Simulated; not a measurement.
# Geometry relaxation, with input and output: MgO (part 1 of 2)

MgO (4 atoms in the cell), computed with DFT, PBE, plane waves, PAW, spin-polarised.

The structure comes from a database or a generator, so it may or may not be a known phase. Some settings of this run were made unusual or wrong on purpose. Figures and captions count atoms from 1; the log counts them from 0 in places.

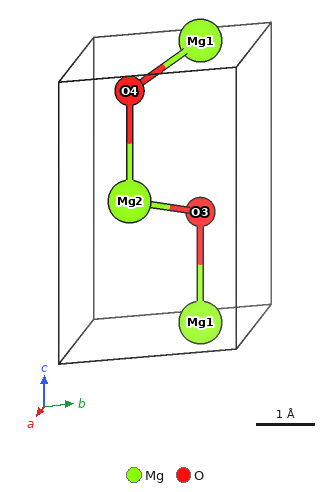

**Figure 1.** The starting structure (ball-and-stick view of the cell of the calculation, seen slightly off an axis; atoms are numbered from 1 in the order of the input). Near neighbours in the crystal (not all of them lie inside the picture): Mg has 4 O at 1.97 to 1.99 Å; O has 4 Mg at 1.97 to 1.99 Å.

**Input**
```yaml
crystal:
  lattice:
    - [3.2815905766, 0.0, 0.0]
    - [-1.6407952883, 2.8419408042, 0.0]
    - [0.0, 0.0, 5.066534847]
  atoms:
    - { symbol: Mg, position: [0.3333333333, 0.6666666667, 0.0061939067] }
    - { symbol: Mg, position: [0.6666666667, 0.3333333333, 0.5061939067] }
    - { symbol: O, position: [0.3333333333, 0.6666666667, 0.3984060833] }
    - { symbol: O, position: [0.6666666667, 0.3333333333, 0.8984060833] }
basis:
  ecutwfc: 420
kpoints:
  mp_grid: { grid: [12, 12, 6] }
hamiltonian:
  xc: pbe
scf:
  occupations: { method: gaussian, width: 0.02 }
  max_iter: 80
output:
  forces: true
  eigenvalues: true
  stress: true
relax:
  adjacent_minimum: "off"
  f_tol: 0.01
  max_steps: 30
  cell: { stress_tol: 0.1, fix: [volume] }
magnetization:
  spin_polarized: true
  initial_magnetization: 1
```

Hardware: 1 thread of Arm Neoverse V2, 24 GiB of memory available, shared host.

Launched with:
```bash
dft run input.yaml --threads 1 --pin off --max-ram 2560MiB --backend cpu --events-out ev --progress --plain --runs-dir out
```

**The program's output**
```
The last accepted step is kept in [file] (removed where the run ends without a failure and the disk answers)
Engine: dft, aarch64-unknown-linux-gnu
Pseudopotentials: kind: paw
Pseudopotential: Mg, paw, valence charge 10, recommended cutoff 420 eV (normal), Mg.paw
Pseudopotential: O, paw, valence charge 6, recommended cutoff 420 eV (normal), O.paw
Functional definition: PBE
  parameter kappa = 0.804
  parameter beta = 0.06672455060314922
  exchange = pbe_x(kappa = kappa, mu = beta*pi^2/3)
  correlation = pbe_c(beta = beta)
Crystal: 4 atoms, lattice volume = 47.251 Å³
Basis set: ecut = 420 eV, 953 PW (Γ), exchange–correlation on 48×48×72 points (8 copies of the dense FFT grid, shifted against one another)
Bands: 21, of which v1, the nominal top of the filled ones, is band 16 counted from 1 (15 counted from 0)
Symmetry: 12 space group operations
Space group: P63mc (ITA 186), of the structure as read, at distance tolerance 3.6e-5 Å
Magnetic group: BNS 186.203 (UNI 1433), of the structure as read, at distance tolerance 3.6e-5 Å
k-points: 76 of 864 (time reversal used)
Non-local potential: Mg, projectors of the file, l = 0: 3, l = 1: 2, l = 2: 1
Non-local potential: O, projectors of the file, l = 0: 2, l = 1: 2, l = 2: 1
PAW form: soft (Blöchl's): semilocal exchange-correlation on the pseudo side does not see the compensation charge
PAW one-centre angular grid: Mg, 110 points (default); XC on 64 Gauss nodes
PAW one-centre angular grid: O, 110 points (default); XC on 64 Gauss nodes
Initial density: superposition of atomic densities (chi_scale 0.1, normalization cell, long waves kept (reshape's long-wave potential 0.00 eV rms))
Starting moments: Σ|m| = 1 μB on 4 of 4 sites
Initial wavefunctions: pseudopotential atomic-orbital guess
Functional: x = pbe(κ = 0.804, μ = 0.2195149727645171), c = pbe(β = 0.06672455060314922)
SCF iter   1: F=—  HF=-4985.187405 eV  |F-HF|=—  |Δ(HF+E_count)|=         —  Δρ=5.73e-2 (↑1.69e-2 ↓5.73e-2)  dr2=1.38e0  dr2_m=2.99e-1  M=1.000 μB ∫|m|=1.000 μB  β_m=1.00  ethr=3.10e-3  ⟨swp⟩=6.1  Hψ=15979  notcnv=0
preconditioner: auto → Kerker (q_TF=auto, 2.557 Å⁻¹)  [metal: Δε(μ)=0.002 eV  Ē_g=10.695 eV  σ=0.020 eV  W_gap=0.05  n_scr=22 (ndim 8)  ℏωp=18.7 eV  f_vac=0.000  D(μ)=7.09/eV (n_scr^D=110)]
spin=Collinear: Kerker preconditioning applied to the charge; magnetization (m = ρ↑ − ρ↓) channel mixes plain (no charge-response kernel on spin).
SCF iter   2: F=—  HF=-4987.964083 eV  |F-HF|=—  |Δ(HF+E_count)|=         —  Δρ=3.96e-2 (↑3.09e-2 ↓3.96e-2)  dr2=1.38e0  dr2_m=2.25e-1  M=0.000 μB ∫|m|=0.100 μB  β_m=0.30  ethr=3.10e-3  ⟨swp⟩=2.0  Hψ=5019  notcnv=0  defer=119
Mixer restart at iter 2: flushing history
preconditioner: auto → Resta (q_TF=auto, 2.557 Å⁻¹)  ε∞=3.0  [insulator: Δε(μ)=3.241 eV  Ē_g=15.191 eV  σ=0.020 eV  W_gap=1.00  n_scr=22 (ndim 8)  ℏωp=21.6 eV  f_vac=0.000  D(μ)=0.00/eV (n_scr^D=0)  ε∞_Penn≈3.0]
spin=Collinear: Resta preconditioning applied to the charge; magnetization (m = ρ↑ − ρ↓) channel mixes plain (no charge-response kernel on spin).
SCF iter   3: F=—  HF=-4987.932268 eV  |F-HF|=—  |Δ(HF+E_count)|=   3.18e-2  Δρ=2.59e-2 (↑2.48e-2 ↓2.59e-2)  dr2=6.66e-1  dr2_m=1.17e-1  M=0.000 μB ∫|m|=0.077 μB  β_m=0.30  ethr=3.10e-3  ⟨swp⟩=2.0  Hψ=3714  notcnv=0  defer=119
SCF iter   4: F=—  HF=-4987.922845 eV  |F-HF|=—  |Δ(HF+E_count)|=   9.42e-3  Δρ=1.70e-2 (↑1.70e-2 ↓1.02e-2)  dr2=7.53e-2  dr2_m=6.11e-2  M=0.000 μB ∫|m|=0.058 μB  β_m=0.30  ethr=2.08e-3  ⟨swp⟩=2.4  Hψ=5628  notcnv=0  defer=119
SCF iter   5: F=—  HF=-4987.958681 eV  |F-HF|=—  |Δ(HF+E_count)|=   3.58e-2  Δρ=9.02e-3 (↑8.80e-3 ↓9.02e-3)  dr2=6.39e-3  dr2_m=3.15e-2  M=0.000 μB ∫|m|=0.046 μB  β_m=0.30  ethr=2.35e-4  ⟨swp⟩=2.1  Hψ=4774  notcnv=0  defer=116
SCF iter   6: F=—  HF=-4987.973928 eV  |F-HF|=—  |Δ(HF+E_count)|=   1.52e-2  Δρ=6.47e-3 (↑6.41e-3 ↓6.47e-3)  dr2=2.45e-3  dr2_m=1.67e-2  M=0.000 μB ∫|m|=0.035 μB  β_m=0.30  ethr=2.00e-5  ⟨swp⟩=2.6  Hψ=5620  notcnv=0  defer=118
SCF iter   7: F=—  HF=-4987.983415 eV  |F-HF|=—  |Δ(HF+E_count)|=   9.49e-3  Δρ=4.58e-3 (↑4.53e-3 ↓4.58e-3)  dr2=1.28e-4  dr2_m=8.91e-3  M=0.000 μB ∫|m|=0.027 μB  β_m=0.30  ethr=7.65e-6  ⟨swp⟩=2.0  Hψ=6148  notcnv=0  defer=118
SCF iter   8: F=—  HF=-4987.987236 eV  |F-HF|=—  |Δ(HF+E_count)|=   3.82e-3  Δρ=3.38e-3 (↑3.28e-3 ↓3.38e-3)  dr2=1.87e-5  dr2_m=4.78e-3  M=0.000 μB ∫|m|=0.021 μB  β_m=0.30  ethr=4.01e-7  ⟨swp⟩=2.0  Hψ=5873  notcnv=0  defer=118
Mixer restart at iter 8: flushing history
spin-set hold released at iteration 8 (site moments contracting): the magnetisation degrees of freedom join the quasi-Newton model from the next iteration; the mixer history was flushed
SCF iter   9: F=—  HF=-4987.989076 eV  |F-HF|=—  |Δ(HF+E_count)|=   1.84e-3  Δρ=2.47e-3 (↑2.42e-3 ↓2.47e-3)  dr2=9.59e-6  dr2_m=2.58e-3  M=0.000 μB ∫|m|=0.016 μB  β_m=0.65  ethr=5.84e-8  ⟨swp⟩=2.0  Hψ=5654  notcnv=0  defer=118
SCF iter  10: F=—  HF=-4987.991063 eV  |F-HF|=—  |Δ(HF+E_count)|=   1.99e-3  Δρ=1.36e-4 (↑1.02e-4 ↓1.36e-4)  dr2=1.06e-6  dr2_m=5.94e-6  M=0.000 μB ∫|m|=0.002 μB  β_m=0.81  ethr=3.00e-8  ⟨swp⟩=3.0  Hψ=7339  notcnv=0  defer=119
SCF iter  11: F=—  HF=-4987.991076 eV  |F-HF|=—  |Δ(HF+E_count)|=   1.24e-5  Δρ=6.77e-5 (↑6.77e-5 ↓1.75e-5)  dr2=1.06e-6  dr2_m=7.25e-7  M=0.000 μB ∫|m|=0.001 μB  β_m=0.90  ethr=3.32e-9  ⟨swp⟩=2.1  Hψ=5697  notcnv=0  defer=119
SCF iter  12: F=—  HF=-4987.991077 eV  |F-HF|=—  |Δ(HF+E_count)|=   1.13e-6  Δρ=4.11e-5 (↑2.10e-5 ↓4.11e-5)  dr2=1.32e-6  dr2_m=4.54e-8  M=0.000 μB ∫|m|=0.000 μB  β_m=0.74  ethr=3.31e-9  ⟨swp⟩=2.0  Hψ=4280  notcnv=0  defer=119
SCF iter  13: F=—  HF=-4987.991077 eV  |F-HF|=—  |Δ(HF+E_count)|=   3.15e-7  Δρ=3.25e-6 (↑2.47e-6 ↓3.25e-6)  dr2=3.53e-9  dr2_m=3.11e-9  M=0.000 μB ∫|m|=0.000 μB  β_m=0.87  ethr=3.13e-10  ⟨swp⟩=7.1  Hψ=13598  notcnv=0
SCF iter  14: F=-4987.991077 eV  HF=-4987.991077 eV  |F-HF|=3.25e-10  |Δ(HF+E_count)|=   9.83e-9  Δρ=4.46e-7 (↑3.59e-7 ↓4.46e-7)  dr2=2.93e-10  dr2_m=1.25e-11  M=0.000 μB ∫|m|=0.000 μB  ethr=1.10e-11  ⟨swp⟩=3.0  Hψ=7320  notcnv=0
the search or the solves at the SCF's close seem to have found levels that the self-consistency loop had missed (the run counts 1). By its estimate they hold under 1e-12 electrons; where the run keeps them, the occupations were computed again with them
WARN: the starting moments were not kept: the SCF closed with an absolute magnetisation of 3.3e-6 μB, where they sum to 1 μB in size (4 sites). That is at most 0.1 of that sum. Measured as dr2_m measures the in/out step, that magnetisation stands 2.1e-12 eV from none, at or under the dr2_threshold of 1.0e-7 eV: it is no larger than a step whose dr2_m would equal this threshold. The system may hold no moment; this SCF shows only that its start led to no more than that. To try another start: raise the starting moments (crystal.atoms[].spin, magnetization.per_species, magnetization.initial_magnetization, or on a non-collinear deck that types none of these the spinor_matrix: blocks that start its atoms; where the total moment is fixed, keep their sum and leave initial_magnetization as it is; typed ones take the place of any that the run laid by itself, positive ones on a crystal's lanthanoids without a Hubbard term where scf.initial_density.shell_occupations: [] is typed) or, if the notice of its spin-set hold's release reads "site moments contracting" or "site moments show no strong build", lengthen the hold (scf.mixing.spin_hold: { on: { confirm: 4 } }). Each may lead to a state that holds a moment. A second SCF, from the converged charge density, with the starting moments and any scf.initial_density.shell_occupations laid on it anew, would have followed, and was not run: the deck does not ask for one (magnetization.retry_lost_moments is false, the default). To let it run, set magnetization.retry_lost_moments: true and run the deck again, where that key's refused combinations let it; where memory then withholds it, that run's warning says so.
SCF 1 converged in 14 iterations: F = -4987.991077 eV  dr2 = 2.93e-10
  greatest PAW one-centre occupation: 1.000 electrons in one spin orbital (limit 2), on the Mg atom at site 1 (counted from 0), in its partial waves of l = 0
relax step   1: F+E_penalty+E_count = -4987.99107663 eV  Δ(F+E_penalty+E_count) = +0.000e0 eV  max|allowed force component| = 1.577e-2 eV/Å  Δτ_max = 0.0000 Å  P = +3.756 GPa  Ω = 47.251 Å³  fix = [volume]  reactions: volume +3.756 GPa  (14 SCF iters, dr2 threshold 1.00e-7 eV, accepted)
Initial density: handed on by an earlier stage of this run
Starting moments: Σ|m| = 1 μB on 4 of 4 sites; this step starts from the density that it was given
Initial wavefunctions: those handed on with the density
iter 1 solved again at ethr=6.34e-8 eV; its pass at ethr=3.10e-3 eV (dr2=2.03e-5 eV) is discarded
SCF iter   1: F=—  HF=-4987.991364 eV  |F-HF|=—  |Δ(HF+E_count)|=         —  Δρ=2.48e-4 (↑1.39e-4 ↓2.48e-4)  dr2=1.93e-5  dr2_m=6.69e-6  M=0.000 μB ∫|m|=0.000 μB  β_m=0.30  ethr=6.34e-8  ⟨swp⟩=2.9  Hψ=19036  notcnv=0
preconditioner: auto → Resta (q_TF=auto, 2.557 Å⁻¹)  ε∞=3.1  [insulator: Δε(μ)=3.568 eV  Ē_g=15.008 eV  σ=0.020 eV  W_gap=1.00  n_scr=22 (ndim 8)  ℏωp=21.6 eV  f_vac=0.034  D(μ)=0.00/eV (n_scr^D=0)  ε∞_Penn≈3.1]
spin=Collinear: Resta preconditioning applied to the charge; magnetization (m = ρ↑ − ρ↓) channel mixes plain (no charge-response kernel on spin).
SCF iter   2: F=—  HF=-4987.991369 eV  |F-HF|=—  |Δ(HF+E_count)|=   4.75e-6  Δρ=1.77e-4 (↑9.98e-5 ↓1.77e-4)  dr2=1.01e-5  dr2_m=3.38e-6  M=0.000 μB ∫|m|=0.000 μB  β_m=0.65  ethr=6.03e-8  ⟨swp⟩=1.0  Hψ=3192  notcnv=0
SCF iter   3: F=—  HF=-4987.991375 eV  |F-HF|=—  |Δ(HF+E_count)|=   6.43e-6  Δρ=1.71e-5 (↑1.67e-5 ↓1.71e-5)  dr2=3.97e-7  dr2_m=4.05e-9  M=0.000 μB ∫|m|=0.000 μB  β_m=0.61  ethr=3.16e-8  ⟨swp⟩=2.0  Hψ=4894  notcnv=0
iter 4 did not close the SCF: its close was put off for a magnetic moment that had not settled (scf_convergence_deferred on its scf_iter line)
SCF iter   4: F=-4987.991375 eV  HF=-4987.991375 eV  |F-HF|=3.85e-8  |Δ(HF+E_count)|=   4.73e-8  Δρ=6.70e-6 (↑5.38e-6 ↓6.70e-6)  dr2=4.56e-8  dr2_m=1.71e-9  M=0.000 μB ∫|m|=0.000 μB  β_m=0.80  ethr=8.27e-10  ⟨swp⟩=5.0  Hψ=12808  notcnv=0
SCF iter   5: F=-4987.991375 eV  HF=-4987.991375 eV  |F-HF|=1.54e-9  |Δ(HF+E_count)|=   4.47e-8  Δρ=1.17e-6 (↑1.08e-6 ↓1.17e-6)  dr2=2.19e-9  dr2_m=5.65e-11  M=0.000 μB ∫|m|=0.000 μB  ethr=1.43e-10  ⟨swp⟩=2.0  Hψ=9480  notcnv=0
the starting moments were not kept: the SCF closed with an absolute magnetisation of 1.0e-6 μB, where they sum to 1 μB in size (4 sites). That is at most 0.1 of that sum. Measured as dr2_m measures the in/out step, that magnetisation stands 1.6e-13 eV from none, at or under the dr2_threshold of 2.6e-7 eV: it is no larger than a step whose dr2_m would equal this threshold.
SCF 2 converged in 5 iterations: F = -4987.991375 eV  dr2 = 2.19e-9
relax step   2: F+E_penalty+E_count = -4987.99137510 eV  Δ(F+E_penalty+E_count) = -2.985e-4 eV  max|allowed force component| = 1.924e-2 eV/Å  Δτ_max = 0.0016 Å  P = +3.717 GPa  Ω = 47.251 Å³  energy of the carried Pulay correction = +4.776e-17 eV  fix = [volume]  reactions: volume +3.717 GPa  (5 SCF iters, dr2 threshold 2.65e-7 eV, accepted)
Basis set: ecut = 420 eV, 929 PW (Γ), exchange–correlation on 48×48×72 points (8 copies of the dense FFT grid, shifted against one another)
iter 1 solved again at ethr=1.44e-6 eV; its pass at ethr=3.10e-3 eV (dr2=4.62e-4 eV) is discarded
```

Cost: the run behind this (4 atoms in its input) took 48 s (wall time) on one thread of Arm Neoverse V2. The machine was shared, and the program was a development build.
